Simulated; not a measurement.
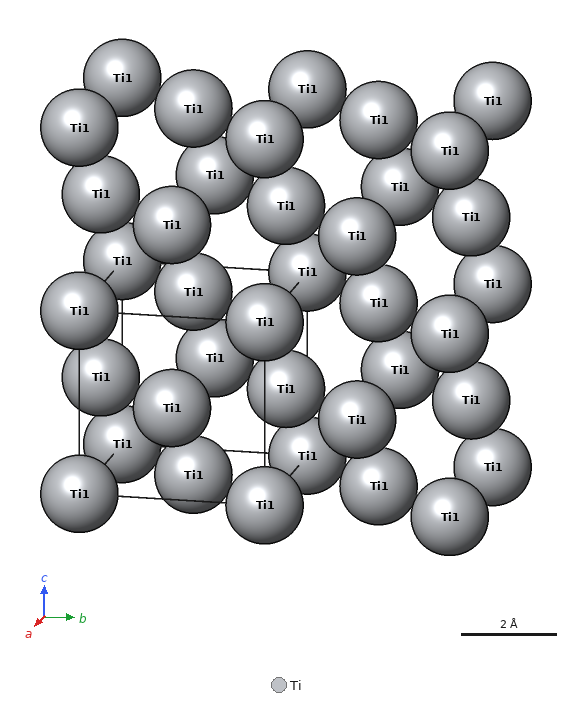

The input geometry of the first run (spheres-only view of the cell 4 times as large as that of the calculation, set on its symmetry axes, repeated 1 × 2 × 2, seen slightly off an axis; atoms are numbered from 1 in the order of the input).

## Mending a geometry relaxation on Ti

System: Ti (Fm-3m, 1 atom in the cell).
Method of the first run: DFT, LDA, plane waves, PAW, Ueff = -5 eV on Ti d, no spin polarisation.

The structure derives from an entry of the Crystallography Open Database. Some settings of this run were made unusual or wrong on purpose. Text and figures count atoms from 1; the logs count them from 0 in places.

### Input, the first run
```yaml
crystal:
  lattice:
    - [0.0, 2.0045789316, 2.0045789316]
    - [2.0045789316, 0.0, 2.0045789316]
    - [2.0045789316, 2.0045789316, 0.0]
  atoms:
    - { symbol: Ti, position: [0.0, 0.0, 0.0] }
basis:
  ecutwfc: 420
kpoints:
  mp_grid: { grid: [20, 20, 20] }
hamiltonian:
  xc: lda
  hubbard: { sites: [{ species: Ti, l: d, u_eff: -5.0 }] }
scf:
  occupations: { method: fermi_dirac, width: 0.15 }
  max_iter: 80
output:
  forces: true
  eigenvalues: true
  stress: true
relax:
  adjacent_minimum: "off"
  f_tol: 0.001
  max_steps: 60
  cell: { stress_tol: 0.02, p_target: 7.0 }
```

Launched with:
```bash
dft run input.yaml --threads 1 --pin off --max-ram 3072MiB --backend cpu --events-out ev --progress --plain --runs-dir out
```

Hardware: 1 thread of Intel Xeon (Sapphire Rapids), 32 GiB of memory available, shared host.

### Output, shortened to warnings, some set-up lines, iterations and results (the first run)
```
Basis set: ecut = 420 eV, 331 PW (Γ)
Symmetry: 48 space group operations
k-points: 256 of 8000
Initial density: superposition of atomic densities (chi_scale 0.1, normalization cell)
[...]
SCF iter   1: F=—  HF=-2456.121761 eV  |F-HF|=—  |Δ(HF+E_count)|=         —  Δρ=3.33e-2  dr2=1.57e-1  ethr=1.30e-3  ⟨swp⟩=1.0  Hψ=17525  notcnv=0
SCF iter   2: F=—  HF=-2455.782561 eV  |F-HF|=—  |Δ(HF+E_count)|=   3.39e-1  Δρ=7.28e-3  dr2=3.10e-3  ethr=1.30e-3  ⟨swp⟩=2.1  Hψ=4716  notcnv=0
SCF iter   3: F=—  HF=-2455.698521 eV  |F-HF|=—  |Δ(HF+E_count)|=   8.40e-2  Δρ=1.08e-2  dr2=1.83e-2  ethr=2.58e-5  ⟨swp⟩=2.0  Hψ=5126  notcnv=0
SCF iter   4: F=—  HF=-2455.688411 eV  |F-HF|=—  |Δ(HF+E_count)|=   1.01e-2  Δρ=6.04e-4  dr2=2.38e-5  ethr=2.58e-5  ⟨swp⟩=2.0  Hψ=5424  notcnv=0
SCF iter   5: F=—  HF=-2455.688397 eV  |F-HF|=—  |Δ(HF+E_count)|=   1.44e-5  Δρ=6.47e-5  dr2=3.70e-7  ethr=1.99e-7  ⟨swp⟩=2.8  Hψ=4185  notcnv=0
[... 42 lines ...]
SCF iter   2: F=—  HF=-2455.692586 eV  |F-HF|=—  |Δ(HF+E_count)|=  2.87e-10  Δρ=4.47e-7  dr2=1.69e-11  ethr=1.57e-12  ⟨swp⟩=2.1  Hψ=4184  notcnv=0
SCF iter   3: F=—  HF=-2455.692586 eV  |F-HF|=—  |Δ(HF+E_count)|=  1.36e-12  Δρ=1.32e-7  dr2=6.94e-13  ethr=1.00e-12  ⟨swp⟩=4.6  Hψ=8698  notcnv=0
SCF iter   4: F=-2455.692586 eV  HF=-2455.692586 eV  |F-HF|=0.00e0  |Δ(HF+E_count)|=  2.73e-12  Δρ=7.81e-9  dr2=3.77e-15  ethr=1.00e-12  ⟨swp⟩=3.9  Hψ=7536  notcnv=0
SCF 8 converged in 4 iterations: F = -2455.692586 eV  dr2 = 3.77e-15
relax step   8: F+E_penalty+E_count = -2455.69258559 eV  Δ(F+E_penalty+E_count) = +6.875e-7 eV  max|allowed force component| = 0.000e0 eV/Å  Δτ_max = 0.0000 Å  P = +7.000 GPa …
basis re-selected at this cell: Δ(F+E_penalty+E_count) = +6.875e-7 eV, ΔP = -0.000 GPa vs the last step (what re-selecting the basis moved, of the pressure what is left beyond the Pulay correction that the steps carried, after the strain that the cell walked since its last selection, with what the …
SCF converged after 4 iterations
Free energy (F): -2455.692586 eV
Harris-Foulkes:  -2455.692586 eV  (|F-HF|=0.00e0)
Internal energy: -2455.594581 eV  (E = F + TS)
E sigma→0 (E₀):  -2455.643583 eV
Entropy (-TS):   -0.098005 eV (-98.005 meV/atom)
Fermi energy:    15.388168 eV
--- Per-component energies (eV) ---
  E_band       = -120.017262
  E_kinetic    = 278.147802
  E_local      = -720.583817  (includes V_loc(G=0)·N_el)
  E_nonlocal   = 13.887742
  E_hartree    = 304.530400
  E_xc         = -98.076635
  E_vxc        = -123.507014  (∫ρ·V_xc dr)
  E_hubbard    = -5.491384  (on-site DFT+U / exact-exchange correction)
  E_vhub       = -2.821113  (the Hubbard potential's part of the band-sum identity)
  E_paw        = -1000.577056  (= ΣΔE_a)
  E_vpaw       = -174.201769  (= ΣTr[D̂ρ^β])
  E_aug_tail   = 0.000109  (compensation charges beyond the density's cutoff)
  E_ewald      = -1227.757692
  E_core_change = 0.325950  (= ΣΔE_core)
  E_smearing   = -0.098005  (= −TS)
  E_closure    = 0.000000  (closes the sum)
  Σ components = -2455.692586   (vs F -2455.692586, Δ=0.00e0)
--- Forces (eV/Å), atoms counted from 1 ---
  atom   1  Ti    -0.00000000     0.00000000    -0.00000000
  max |Σ_I F_I| component: 3.29e-32 eV/Å
--- Stress (GPa, compression-positive) ---
        7.000211       0.000000       0.000000
        0.000000       7.000211       0.000000
        0.000000       0.000000       7.000211
  P = ⅓ Tr σ = 7.0002 GPa (70.002 kbar)
Occupation matrices written to [file]
--- Relaxed structure (6 steps of the walk, 6 accepted, 2 SCFs on fresh bases) ---
  F+E_penalty+E_count = -2455.69258559 eV   max|allowed force component| = 0.000e0 eV/Å   (the final SCF, on the basis selected at the relaxed cell)
  cell:  # Å, volume = 14.5089 Å³
    - [2.0277988387164167e-33, 1.9358331030658837, 1.9358331030658837]
    - [1.9358331030658837, 6.998175026430036e-34, 1.9358331030658837]
    - [1.9358331030658837, 1.9358331030658837, 1.404411916566847e-33]
  atoms:
    - { symbol: Ti, position: [0.0, 0.0, 0.0] }
```

### Diagnose this run and give a change of the input that cures it.

The input was spoiled on purpose: an enormous or negative U (`hamiltonian.hubbard`). Such a U lies far outside the physical range. The run converged all the same; its numbers are those of the faulty input and shouldn't be used. Results are sensitive to the k-point mesh.

A run of the same system that converges differs from this input as follows (lines with − go, lines with + come):
```diff
-  hubbard: { sites: [{ species: Ti, l: d, u_eff: -5.0 }] }
-  max_iter: 80
```

### Output, shortened to warnings, some set-up lines, iterations and results (the second run)
```
Basis set: ecut = 420 eV, 331 PW (Γ)
Symmetry: 48 space group operations
k-points: 256 of 8000
Initial density: superposition of atomic densities (neutral atoms: chi_scale 0, normalization atom), corrected by the library's trained network
[...]
SCF iter   1: F=—  HF=-2450.309241 eV  |F-HF|=—  |Δ(HF+E_count)|=         —  Δρ=6.00e-3  dr2=1.92e-3  ethr=1.77e-3  ⟨swp⟩=4.4  Hψ=13376  notcnv=0
SCF iter   2: F=—  HF=-2450.308990 eV  |F-HF|=—  |Δ(HF+E_count)|=   2.51e-4  Δρ=2.69e-3  dr2=4.11e-4  ethr=1.60e-5  ⟨swp⟩=1.0  Hψ=4619  notcnv=0
SCF iter   3: F=—  HF=-2450.309060 eV  |F-HF|=—  |Δ(HF+E_count)|=   7.03e-5  Δρ=9.77e-4  dr2=1.06e-4  ethr=3.42e-6  ⟨swp⟩=2.0  Hψ=3042  notcnv=0
SCF iter   4: F=—  HF=-2450.309023 eV  |F-HF|=—  |Δ(HF+E_count)|=   3.64e-5  Δρ=5.03e-5  dr2=1.11e-7  ethr=8.83e-7  ⟨swp⟩=2.9  Hψ=4431  notcnv=0
SCF iter   5: F=—  HF=-2450.309025 eV  |F-HF|=—  |Δ(HF+E_count)|=   1.40e-6  Δρ=6.79e-6  dr2=5.35e-9  ethr=9.27e-10  ⟨swp⟩=2.5  Hψ=4285  notcnv=0
[... 32 lines ...]
SCF iter   2: F=—  HF=-2450.291431 eV  |F-HF|=—  |Δ(HF+E_count)|=  8.61e-10  Δρ=1.10e-6  dr2=5.88e-11  ethr=6.32e-12  ⟨swp⟩=2.2  Hψ=3827  notcnv=0
SCF iter   3: F=—  HF=-2450.291431 eV  |F-HF|=—  |Δ(HF+E_count)|=  3.87e-10  Δρ=8.04e-7  dr2=7.59e-11  ethr=1.00e-12  ⟨swp⟩=3.0  Hψ=4642  notcnv=0
SCF iter   4: F=-2450.291431 eV  HF=-2450.291431 eV  |F-HF|=0.00e0  |Δ(HF+E_count)|=  4.55e-13  Δρ=6.89e-8  dr2=3.94e-13  ethr=1.00e-12  ⟨swp⟩=3.0  Hψ=10540  notcnv=0
SCF 7 converged in 4 iterations: F = -2450.291431 eV  dr2 = 3.94e-13
relax step   7: F+E_penalty+E_count = -2450.29143077 eV  Δ(F+E_penalty+E_count) = +1.259e-7 eV  max|allowed force component| = 0.000e0 eV/Å  Δτ_max = 0.0000 Å  P = +7.000 GPa …
basis re-selected at this cell: Δ(F+E_penalty+E_count) = +1.259e-7 eV, ΔP = -0.000 GPa vs the last step (what re-selecting the basis moved, of the pressure what is left beyond the Pulay correction that the steps carried, after the strain that the cell walked since its last selection, with what the …
SCF converged after 4 iterations
Free energy (F): -2450.291431 eV
Harris-Foulkes:  -2450.291431 eV  (|F-HF|=0.00e0)
Internal energy: -2450.182565 eV  (E = F + TS)
E sigma→0 (E₀):  -2450.236998 eV
Entropy (-TS):   -0.108865 eV (-108.865 meV/atom)
Fermi energy:    15.093946 eV
--- Per-component energies (eV) ---
  E_band       = -130.907860
  E_kinetic    = 275.960690
  E_local      = -745.906458  (includes V_loc(G=0)·N_el)
  E_nonlocal   = 12.638979
  E_hartree    = 311.066360
  E_xc         = -97.659509
  E_vxc        = -122.950882  (∫ρ·V_xc dr)
  E_paw        = -999.678761  (= ΣΔE_a)
  E_vpaw       = -172.783003  (= ΣTr[D̂ρ^β])
  E_aug_tail   = 0.000105  (compensation charges beyond the density's cutoff)
  E_ewald      = -1206.929923
  E_core_change = 0.325950  (= ΣΔE_core)
  E_smearing   = -0.108865  (= −TS)
  E_closure    = 0.000000  (closes the sum)
  Σ components = -2450.291431   (vs F -2450.291431, Δ=0.00e0)
--- Forces (eV/Å), atoms counted from 1 ---
  atom   1  Ti    -0.00000000     0.00000000     0.00000000
  max |Σ_I F_I| component: 1.64e-32 eV/Å
--- Stress (GPa, compression-positive) ---
        6.999962       0.000000      -0.000000
        0.000000       6.999962       0.000000
       -0.000000       0.000000       6.999962
  P = ⅓ Tr σ = 7.0000 GPa (70.000 kbar)
--- Relaxed structure (5 steps of the walk, 5 accepted, 2 SCFs on fresh bases) ---
  F+E_penalty+E_count = -2450.29143077 eV   max|allowed force component| = 0.000e0 eV/Å   (the final SCF, on the basis selected at the relaxed cell)
  cell:  # Å, volume = 15.2730 Å³
    - [1.0019570115740975e-33, 1.9692394219149119, 1.9692394219149119]
    - [1.9692394219149119, 1.0626638515987912e-33, 1.9692394219149119]
    - [1.9692394219149119, 1.9692394219149119, -2.899983223409717e-34]
  atoms:
    - { symbol: Ti, position: [0.0, 0.0, 0.0] }
```

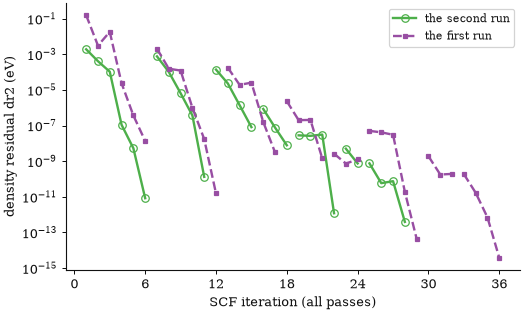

Convergence of the two runs: density residual dr2 against the SCF iteration. A break in a curve parts two SCF passes. The second run takes 28 iterations in all, and the first run takes 36.

### The two runs side by side

| quantity | the first run | the second run |
| --- | --- | --- |
| outcome | converged | converged |
| free energy per atom (eV) | −2455.6926 | −2450.2914 |
| energy per atom, smearing taken to zero (eV) | −2455.6436 | −2450.2370 |
| gap on the mesh (eV) | 0.00 | 0.00 |
| pressure (GPa) | 7.00 | 7.00 |
| volume per atom (Å³) | 14.51 | 15.27 |
| largest force (eV/Å) | 0.000 | 0.000 |
| SCF iterations | 36 | 28 |
| irreducible k-points | 256 | 256 |
| wall time (shared host) | 25 s | 13 s |

The total energies belong to different models, so their difference says nothing on which is more stable or more accurate. The volume per atom goes from 14.51 to 15.27 Å³. The SCF takes 28 iterations over all geometry steps against 36. On the same kind of shared host the second run took about 0.54 times as long. The two runs start from different initial densities, which also moves the count.

Notes on the second run: Results are sensitive to the k-point mesh. The cell was relaxed to the target pressure of the input; what is minimised is then the enthalpy E + pV.
